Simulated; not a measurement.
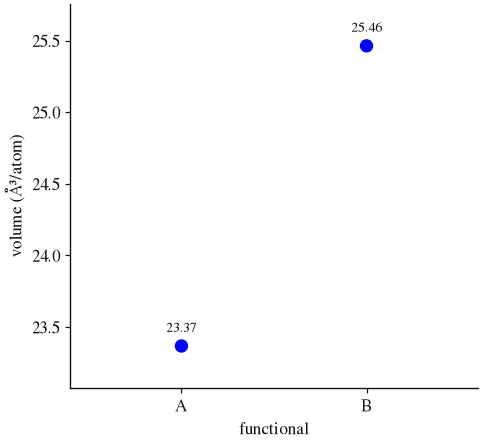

The plot gives the computed volume by functional for Sn₂Au, space group Pbca (No. 61). The labels are replaced by letters. In alphabetical order the cases are: LDA; PBE.

Cell as given: a = 6.898 Å, b = 7.011 Å, c = 11.773 Å, α = 90.00°, β = 90.00°, γ = 90.00°; 24 atoms.

Method: volume and cell lengths of one structure relaxed by several density functionals; plane waves with PAW datasets, Γ-centred k mesh. All runs: no spin polarisation.

- occupations: Gaussian
- smearing width: 0.1 eV

The space group named is that of the starting cell.

### Which letter stands for which functional?

A: LDA (23.4 Å³/atom); B: PBE (25.5 Å³/atom).

Timing: of two of the runs behind this (inputs of 24 atoms), the shorter took 13 min of wall time and the longer 15 min, on 4 threads of Intel Xeon at 2.7 GHz. The hosts were shared with other jobs. The program was a development build.
